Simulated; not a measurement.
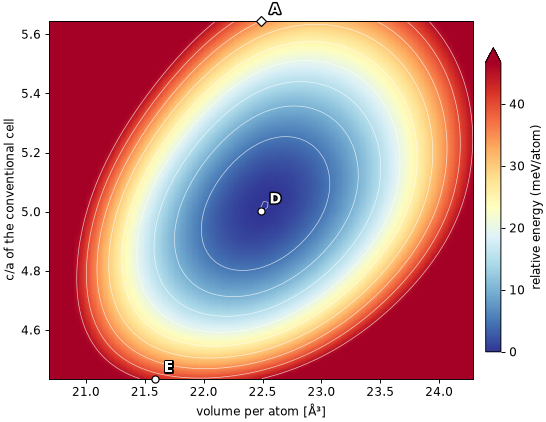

TePt (R-3m, No. 166; 4 atoms in the cell). The energy is mapped over volume and the cell's shape. Coordinates scanned: (1) volume per atom; (2) c/a of the conventional cell. Nothing is relaxed (fractional coordinates fixed). The grid has 5 × 5 points. Points are written as (first, second). Energies are in meV/atom, from the lowest grid point. Method: DFT PBEsol, scalar-relativistic, plane waves, PAW. Settings: cutoff 420 eV, k-mesh 15×15×15, gaussian smearing 0.15 eV, no spin polarisation.

The picture shows a smooth colour map with a few white contour lines, one colour for all values above the top of the scale, lettered points. Between grid points the surface is interpolated.

Q: Rank the lettered points by energy, lowest first.

A: D (0 meV/atom), A (35 meV/atom), E (43 meV/atom).

PAW datasets: the set soft_1.

Cost: the run behind this (4 atoms in its input) needed 28 min of wall time on 2 threads of Arm Neoverse N1. The host was shared, and the program was a development build.
